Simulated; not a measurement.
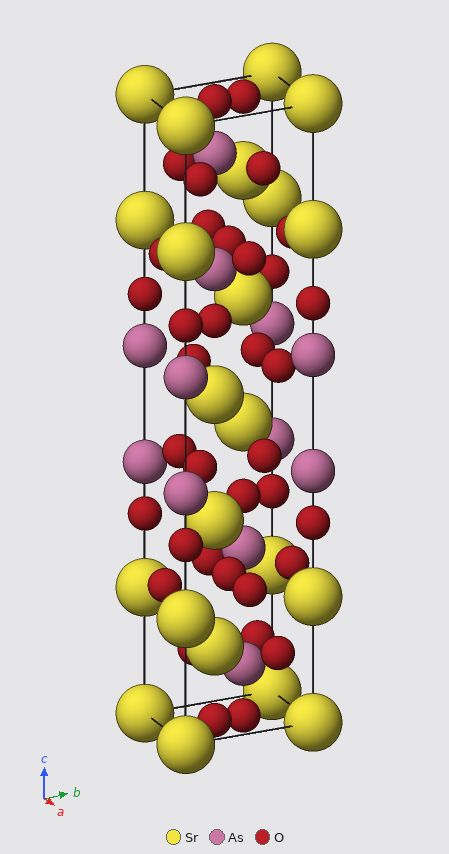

View slightly off an axis, drawn as a spheres-only model. The conventional unit cell is outlined; an atom on or near a face, edge or corner is repeated at each equivalent position.

Sr3As2O8, space group R-3m (No. 166), a = 5.588 Å, b = 5.588 Å, c = 20.064 Å, α = 90.00°, β = 90.00°, γ = 120.00°. Its origin is a structure listed in the Materials Project. Earlier steps of the study may have refined or changed the cell and positions. The program was used for an electronic-structure calculation on it.

This one geometry was computed with an electronic-structure code (DFT, plane waves, PAW) at five levels of theory: PBE with spin-orbit coupling, PBE, PBE0, HSE06 and r2SCAN. It was relaxed beforehand with r2SCAN.

Which level gives the highest pressure at this volume, and what does that say about its equilibrium volume?

Highest: PBE with spin-orbit coupling (4.9 GPa) and PBE (4.9 GPa), which points to the largest equilibrium volume. Lowest, with the smallest volume: PBE0 (-0.4 GPa), HSE06 (-0.3 GPa) and r2SCAN (0.0 GPa). Levels within 0.5 GPa of each other can't be told apart.

How does the band gap change with the level of theory?

PBE with spin-orbit coupling: a gap of 4.30 eV, indirect; PBE: a gap of 4.31 eV, indirect; r2SCAN: a gap of 5.03 eV, indirect; HSE06: a gap of 6.15 eV, indirect; PBE0: a gap of 6.89 eV, indirect.

Collect the results in a table.

| level | cutoff (eV) | k-mesh of the run's cell | gap (eV) | pressure (GPa) |
| --- | --- | --- | --- | --- |
| PBE with spin-orbit coupling | 420 | 6×6×6 | 4.30 | 4.9 |
| PBE | 420 | 6×6×6 | 4.31 | 4.9 |
| PBE0 | 420 | 4×4×4 | 6.89 | -0.4 |
| HSE06 | 420 | 4×4×4 | 6.15 | -0.3 |
| r2SCAN | 500 | 6×6×6 | 5.03 | 0.0 |

Gaps are taken on the k-mesh or band path of each run.

Run times: 5 timed runs behind this (inputs of 13 atoms) took 15 s to 3.3 min of wall time each (median 68 s), on one NVIDIA H100 GPU, with one thread of AMD EPYC 7R13 (Zen 3). Among them: r2SCAN single point, 15 s; PBE band structure, 68 s; HSE06 single point, 2.6 min; PBE0 single point, 3.3 min. Each time covers all that its run computed. The hosts were shared, so the times are rough. The program was a development build.
